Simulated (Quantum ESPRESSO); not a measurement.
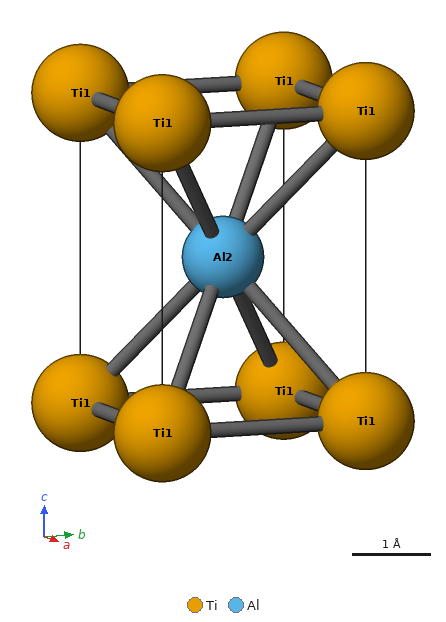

*The structure as given in the input (ball-and-stick view of the cell of the calculation, seen slightly off an axis; atoms are numbered from 1 in the order of the input). An atom can appear more than once, as a periodic image.*

Near neighbours in the periodic cell (some may lie outside the picture): Ti has 8 Al at 2.85 Å and 4 Ti at 2.84 Å; Al has 4 Al at 2.84 Å and 8 Ti at 2.85 Å.

Single-point calculation of TiAl

The run: single-point calculation of TiAl (2 atoms in the cell). Method and program: Kohn-Sham DFT of a periodic cell, r2SCAN, SG15 PBE 1.2, no spin polarisation (Quantum ESPRESSO 7.5).

The structure derives from an entry of the Crystallography Open Database.

## Output
```
This program is part of the open-source Quantum ESPRESSO suite
     for quantum simulation of materials; please cite
         "P. Giannozzi et al., J. Phys.:Condens. Matter 21 395502 (2009);
         "P. Giannozzi et al., J. Phys.:Condens. Matter 29 465901 (2017);
         "P. Giannozzi et al., J. Chem. Phys. 152 154105 (2020);
          URL
     in publications or presentations arising from this work. More details at

     IMPORTANT: XC functional enforced from input :
     Exchange-correlation= R2SCAN
                           (   0   0   0   0   0 497 498)
     Any further DFT definition will be discarded
     Please, verify this is what you really want

     K-points division:     npool     =       2
     Subspace diagonalization in iterative solution of the eigenvalue problem:
     a serial algorithm will be used

     G-vector sticks info
     --------------------
     sticks:   dense  smooth     PW     G-vecs:    dense   smooth      PW
     Sum         681     681    197                19315    19315    3091

     Using Slab Decomposition

     bravais-lattice index     =            0
     lattice parameter (alat)  =       5.3617  a.u.
     unit-cell volume          =     220.5144 (a.u.)^3
     number of atoms/cell      =            2
     number of atomic types    =            2
     number of electrons       =        23.00
     number of Kohn-Sham states=           18
     kinetic-energy cutoff     =      75.0000  Ry
     charge density cutoff     =     300.0000  Ry
     scf convergence threshold =      1.0E-08
     mixing beta               =       0.5000
     number of iterations used =            8  plain     mixing
     Exchange-correlation= R2SCAN
                           (   0   0   0   0   0 497 498)

     celldm(1)=   5.361720  celldm(2)=   0.000000  celldm(3)=   0.000000
     celldm(4)=   0.000000  celldm(5)=   0.000000  celldm(6)=   0.000000

     crystal axes: (cart. coord. in units of alat)
               a(1) = (   1.000000   0.000000   0.000000 )
               a(2) = (   0.000000   1.000000   0.000000 )
               a(3) = (   0.000000   0.000000   1.430621 )

     reciprocal axes: (cart. coord. in units 2 pi/alat)
               b(1) = (  1.000000  0.000000  0.000000 )
               b(2) = (  0.000000  1.000000  0.000000 )
               b(3) = (  0.000000  0.000000  0.698997 )

     PseudoPot. # 1 for Ti read from file:
     Ti_ONCV_PBE-1.2.upf
     Pseudo is Norm-conserving, Zval = 12.0
     Generated using ONCVPSP code by D. R. Hamann
     Using radial grid of  602 points,  6 beta functions with:
                l(1) =   0
                l(2) =   0
                l(3) =   1
                l(4) =   1
                l(5) =   2
                l(6) =   2

     PseudoPot. # 2 for Al read from file:
     Al_ONCV_PBE-1.2.upf
     Pseudo is Norm-conserving, Zval = 11.0
     Generated using ONCVPSP code by D. R. Hamann
     Using radial grid of  602 points,  4 beta functions with:
                l(1) =   0
                l(2) =   0
                l(3) =   1
                l(4) =   1

     atomic species   valence    mass     pseudopotential
     Ti               12.00    47.86700     Ti( 1.00)
     Al               11.00    26.98150     Al( 1.00)

     No symmetry found

   Cartesian axes

     site n.     atom                  positions (alat units)
         1        Ti     tau(   1) = (   0.0000000   0.0000000   0.0000000  )
         2        Al     tau(   2) = (   0.5000000   0.5000000   0.7153103  )

     number of k points=   123  Fermi-Dirac smearing, width (Ry)=  0.0037

     Number of k-points >= 100: set verbosity='high' to print them.

     Dense  grid:    19315 G-vectors     FFT dimensions: (  32,  32,  48)

     WARNING: libxc functional with ID  497 depends
      on external parameters: check the user_guide of
      QE if you need to modify them or to check their
      default values.

     WARNING: libxc functional with ID  498 depends
      on external parameters: check the user_guide of
      QE if you need to modify them or to check their
      default values.

     Initial potential from superposition of free atoms

     starting charge      22.8087, renormalised to      23.0000
     Starting wfcs are random

     Self-consistent Calculation

     iteration #  1     ecut=    75.00 Ry     beta= 0.50
     Davidson diagonalization with overlap
     ethr =  1.00E-02,  avg # of iterations =  9.6

     total energy              =    -253.88287769 Ry
     estimated scf accuracy    <      45.52829226 Ry

     iteration #  2     ecut=    75.00 Ry     beta= 0.50
     Davidson diagonalization with overlap
     ethr =  1.00E-02,  avg # of iterations =  1.0

     total energy              =    -253.93406650 Ry
     estimated scf accuracy    <      10.43582787 Ry

     iteration #  3     ecut=    75.00 Ry     beta= 0.50
     Davidson diagonalization with overlap
     ethr =  1.00E-02,  avg # of iterations =  1.0

     total energy              =    -253.92714196 Ry
     estimated scf accuracy    <       0.39433724 Ry

     iteration #  4     ecut=    75.00 Ry     beta= 0.50
     Davidson diagonalization with overlap
     ethr =  1.71E-03,  avg # of iterations =  1.0

     total energy              =    -253.95381658 Ry
     estimated scf accuracy    <       0.01693377 Ry

     iteration #  5     ecut=    75.00 Ry     beta= 0.50
     Davidson diagonalization with overlap
     ethr =  7.36E-05,  avg # of iterations =  1.9

     total energy              =    -253.95477814 Ry
     estimated scf accuracy    <       0.00071509 Ry

     iteration #  6     ecut=    75.00 Ry     beta= 0.50
     Davidson diagonalization with overlap
     ethr =  3.11E-06,  avg # of iterations =  4.4

     total energy              =    -253.95480285 Ry
     estimated scf accuracy    <       0.00011309 Ry

     iteration #  7     ecut=    75.00 Ry     beta= 0.50
     Davidson diagonalization with overlap
     ethr =  4.92E-07,  avg # of iterations =  1.1

     total energy              =    -253.95480963 Ry
     estimated scf accuracy    <       0.00000515 Ry

     iteration #  8     ecut=    75.00 Ry     beta= 0.50
     Davidson diagonalization with overlap
     ethr =  2.24E-08,  avg # of iterations =  2.0

     total energy              =    -253.95481035 Ry
     estimated scf accuracy    <       0.00000072 Ry

     iteration #  9     ecut=    75.00 Ry     beta= 0.50
     Davidson diagonalization with overlap
     ethr =  3.11E-09,  avg # of iterations =  1.0

     total energy              =    -253.95481038 Ry
     estimated scf accuracy    <       0.00000003 Ry

     iteration # 10     ecut=    75.00 Ry     beta= 0.50
     Davidson diagonalization with overlap
     ethr =  1.17E-10,  avg # of iterations =  1.9

     End of self-consistent calculation

     Number of k-points >= 100: set verbosity='high' to print the bands.

     the Fermi energy is    12.5665 ev

!    total energy              =    -253.95481038 Ry
     estimated scf accuracy    <          1.3E-09 Ry
     smearing contrib. (-TS)   =      -0.00152383 Ry
     internal energy E=F+TS    =    -253.95328654 Ry

     The total energy is F=E-TS. E is the sum of the following terms:
     one-electron contribution =    -121.13556766 Ry
     hartree contribution      =      56.76276089 Ry
     xc contribution           =     -30.11684952 Ry
     ewald contribution        =    -159.46363026 Ry

     convergence has been achieved in  10 iterations

     Forces acting on atoms (cartesian axes, Ry/au):

     atom    1 type  1   force =     0.00000000    0.00000004   -0.00000123
     atom    2 type  2   force =    -0.00000000   -0.00000004    0.00000123

     Total force =     0.000002     Total SCF correction =     0.000036
     SCF correction compared to forces is large: reduce conv_thr to get better values

     Computing stress (Cartesian axis) and pressure

          total   stress  (Ry/bohr**3)                   (kbar)     P=      -13.71
  -0.00008659   0.00000000   0.00000000          -12.74        0.00        0.00
   0.00000000  -0.00008659  -0.00000000            0.00      -12.74       -0.00
   0.00000000  -0.00000000  -0.00010635            0.00       -0.00      -15.64

=------------------------------------------------------------------------------=
   JOB DONE.
=------------------------------------------------------------------------------=
```

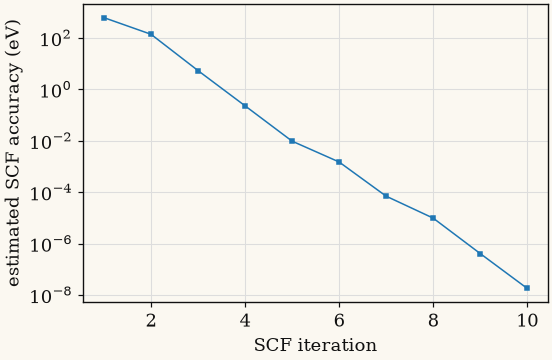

*Convergence of the self-consistent field: estimated SCF accuracy against the iteration.*

The field takes 10 iterations in all.

The run was set up as follows.

## The input
```
&CONTROL
  calculation = 'scf'
  prefix = 'pwscf'
  outdir = './tmp'
  pseudo_dir = './pseudo'
  tprnfor = .true.
  tstress = .true.
  disk_io = 'nowf'
/
&SYSTEM
  ibrav = 0
  nat = 2
  ntyp = 2
  ecutwfc = 75
  nbnd = 18
  input_dft = 'r2scan'
  occupations = 'smearing'
  smearing = 'fd'
  degauss = 0.00367493
  nosym = .true.
  nr1 = 32
  nr2 = 32
  nr3 = 48
/
&ELECTRONS
  conv_thr = 1d-08
  electron_maxstep = 120
  mixing_beta = 0.5
/
ATOMIC_SPECIES
Ti    47.8670 Ti_ONCV_PBE-1.2.upf
Al    26.9815 Al_ONCV_PBE-1.2.upf
CELL_PARAMETERS angstrom
   2.8373000000    0.0000000000    0.0000000000
   0.0000000000    2.8373000000    0.0000000000
   0.0000000000    0.0000000000    4.0591000000
ATOMIC_POSITIONS crystal
Ti     0.0000000000    0.0000000000    0.0000000000
Al     0.5000000000    0.5000000000    0.5000000000
K_POINTS automatic
7 7 5 0 0 0
```

Run as:
```bash
OMP_NUM_THREADS=1 mpirun -n 2 pw.x -nk 2 -in pw.in > pw.out
```

## Results in brief

- outcome: converged
- space group (tolerance 0.01 Å): P4/mmm (123)
- electrons treated: 23
- free energy: −3455.2312 eV
- Fermi energy: 12.566 eV
- gap on the k-point mesh: none (metallic)
- pressure: −1.37 GPa
- largest force (length of the vector): under 0.001 eV/Å
- hardware: 2 threads of Arm Neoverse V2, 24 GiB of memory available, shared host
- wall time: 83 s (CPU time 2.8 min)
- peak memory: 0.2 GiB

## Notes

Further notes kept with the run: potentials made for another functional. Notes on the run: SCF correction compared to forces is large. Points of doubt noted for this run: coarse mesh; potentials made for another functional.
